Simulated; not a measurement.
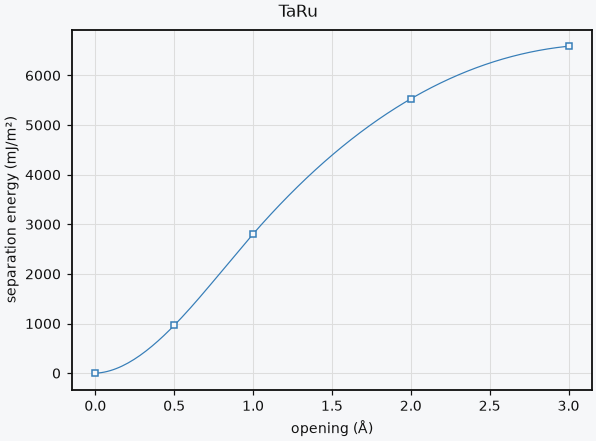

Plotted: separation energy against opening for TaRu, space group P4/mmm (No. 123).

The given structure:
```
CELL_PARAMETERS angstrom
-3.04340 0.00000 0.00000
0.00000 -3.04340 0.00000
0.00000 0.00000 10.18081
ATOMIC_POSITIONS crystal
Ta 0.50000 0.50000 0.08332
Ta 0.50000 0.50000 0.41665
Ta 0.50000 0.50000 0.74998
Ru 0.00000 0.00000 0.91665
Ru 0.00000 0.00000 0.24998
Ru 0.00000 0.00000 0.58332
```

Computed with an electronic-structure code: rigid opening of a crystal across a plane by lengthening cell vector c along the normal, one cut a cell, unrelaxed, by plane-wave density functional theory with PAW datasets, free energies less that of the undisturbed cell; scalar-relativistic. Level: r2SCAN, no spin polarisation.

| setting | value |
| --- | --- |
| wave cutoff | 500 eV |
| k mesh | 19×19×6 |
| occupations | Gaussian |
| smearing width | 0.15 eV |
| k shift | (0, 0, 0) (mesh steps) |
| start | relaxed |
| height of the cut | 0 (fraction of cell vector c) |

From this curve and the settings, what does the calculation give for the traction at the same points?

The traction goes from 0.02 GPa at opening 0.0 Å to 5.79 GPa at 3.0 Å, not monotonically, with a high of 37.08 GPa at 1.0 Å.

| opening (Å) | traction (GPa) |
| --- | --- |
| 0.0 | 0.02 |
| 0.5 | 32.59 |
| 1.0 | 37.08 |
| 2.0 | 17.10 |
| 3.0 | 5.79 |

Run times: 5 of the runs behind this (r2SCAN single point; inputs of 6 atoms) took 68 s to 2.3 min of wall time each (median 94 s), on 2 threads of Intel Xeon Platinum 8375C (Ice Lake). Launch command: `dft run input.yaml --threads 2 --pin off --max-ram 5120MiB --backend cpu --events-out ev --progress --plain --runs-dir out`. The hosts were shared with other jobs. The program was a development build.
